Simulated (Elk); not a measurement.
A periodic structure is given below.

```xyz
4
Lattice="4.0526 0.0000 0.0000 0.0000 4.0526 0.0000 0.0000 0.0000 4.0526" Properties=species:S:1:pos:R:3 pbc="T T T"
Re    0.0000    0.0000    0.0000
Re    0.0000    2.0263    2.0263
Re    2.0263    0.0000    2.0263
Re    2.0263    2.0263    0.0000
```

**Before looking at a picture, describe the arrangement of atoms.**

The element is rhenium. It is face-centred cubic, space group Fm-3m (No. 225). This arrangement goes by the name face-centred cubic (Cu type). The cell holds four atoms. Re bonds to twelve Re in a cuboctahedral arrangement at 2.87 Å. The bonds build a three-dimensional framework.

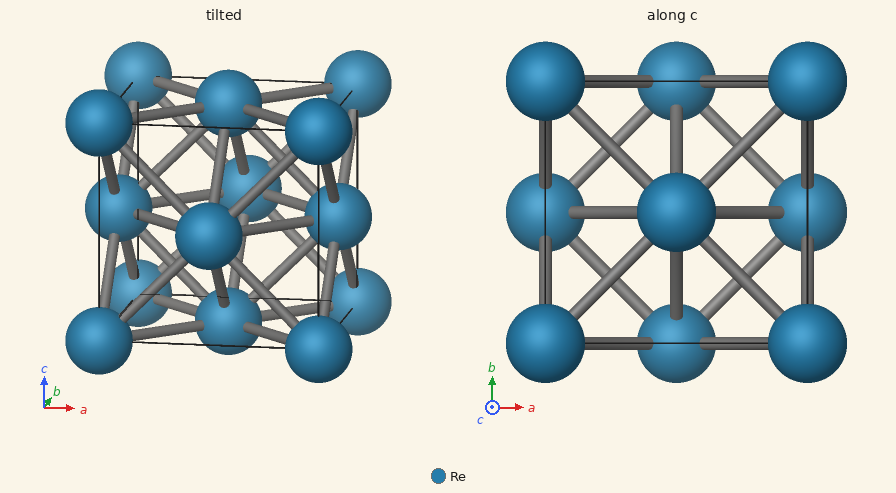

We look at a ball-and-stick model of the crystal slightly off an axis and along the c axis. Atoms at the boundary of the conventional unit cell (the box) are drawn once for each face, edge or corner they touch. Colours: rhenium blue.

The structure was taken from a structure as deposited in the Crystallography Open Database. The cell was then strained or its atoms displaced on purpose. Elk was used for an electronic-structure calculation on it.

Run time: the Elk run behind this took 54 s of wall time on one thread (processor not recorded). Command: `OMP_NUM_THREADS=1 elk`.
